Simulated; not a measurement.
## Electronic structure of Ti3Si in real space

The calculation's input:

```
crystal:
  lattice:
    - [0.0, 3.0801674585, 3.0801674585]
    - [3.0801674585, 0.0, 3.0801674585]
    - [3.0801674585, 3.0801674585, 0.0]
  atoms:
    - { symbol: Ti, position: [0.0, 0.0, 0.0] }
    - { symbol: Ti, position: [0.25, 0.25, 0.25] }
    - { symbol: Ti, position: [0.75, 0.75, 0.75] }
    - { symbol: Si, position: [0.5, 0.5, 0.5] }
hamiltonian:
  xc: pbe
  pseudopotentials: { kind: paw }
kpoints:
  mp_grid: { grid: [7, 7, 7] }
scf:
  occupations: { method: fermi_dirac, width: 0.05 }
output:
  forces: true
  stress: true
  eigenvalues: true
  write_density: true
  write_potential: true
  elf: true
  volumetric_format: npy
```

Run with:

```sh
dft run input.yaml --threads 2 --pin off --max-ram 5120MiB --backend cpu --events-out ev --progress --plain --runs-dir out
```

Below, planes, directions and counts refer to the conventional cell (a = 6.16 Å, b = 6.16 Å, c = 6.16 Å, α = 90.00°, β = 90.00°, γ = 90.00°).

Space group Fm-3m; a structure from a database of computed crystals, not necessarily the ambient phase; computed pressure about 9 GPa in this cell.

Computed with Kohn-Sham DFT of a periodic cell, PBE, built-in PAW.

The density is the valence pseudo-density of a PAW calculation; it isn't the true density close to the nuclei.

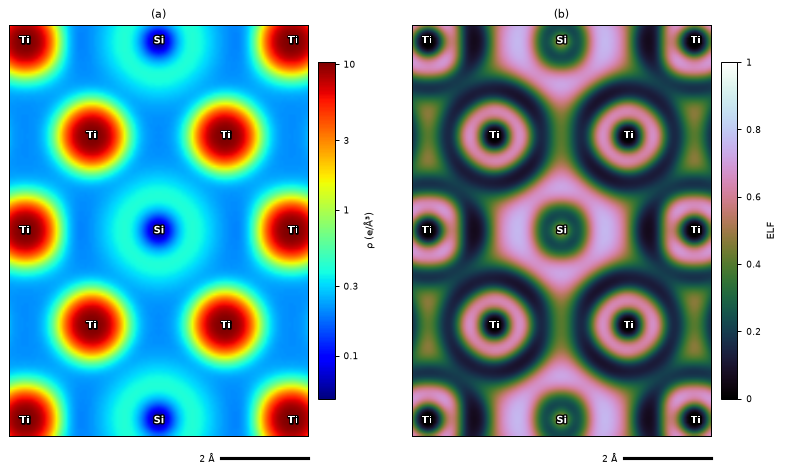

Figure 1. (a) valence charge density (pseudo); (b) ELF on the (011) plane of the conventional cell.

> Interpret the plot.

- The plane passes through Ti and Si nuclei.
- Ti–Ti (2.67 Å): the density is about 0.24 e/Å³ at the midpoint; the ELF is about 0.20 at the midpoint; no shared electron pair shows on this line.
- Ti–Si (2.67 Å): the density is about 0.26 e/Å³ at the midpoint; the ELF peaks at about 0.65 in the valence shell of Si, 0.9 Å from its nucleus, and is about 0.30 at the midpoint.
- Ti–Si (3.08 Å): ρ at the midpoint is about 0.22 e/Å³; the ELF peaks at about 0.75 in the valence shell of Si, 1.0 Å from its nucleus, and is about 0.50 at the midpoint.
- Between the atoms the lowest density in this plane is 0.2 e/Å³.
- The features right at Ti lie inside the PAW spheres, where the map follows smoothed inner orbitals and isn't to be read closely.

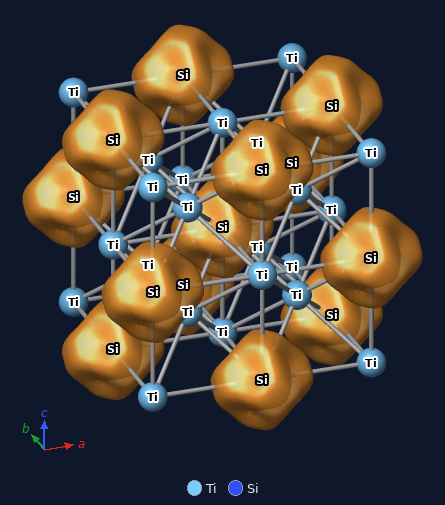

Figure 2. Isosurface of the electron localisation function at 0.65 (orange), seen at an oblique angle. Only the valence region is drawn (cores and ρ < 0.01 e/Å³ removed). Sticks mark near contacts.

> What do the ELF domains correspond to?

The ELF exceeds this value in four regions wrapped around Si (the valence shell of each), counted in one cell of 16 atoms. Any copies at cell faces, edges or corners count once.

> Does the calculation give a band gap?

It has no gap at the Fermi level at this level of theory.

Run time: the PBE single point behind this (4 atoms in its input) took 1.8 s of wall time on 2 threads of Arm Neoverse V1, with a peak memory of 0.33 GiB. The host was shared, so the time is rough. The program was a development build.
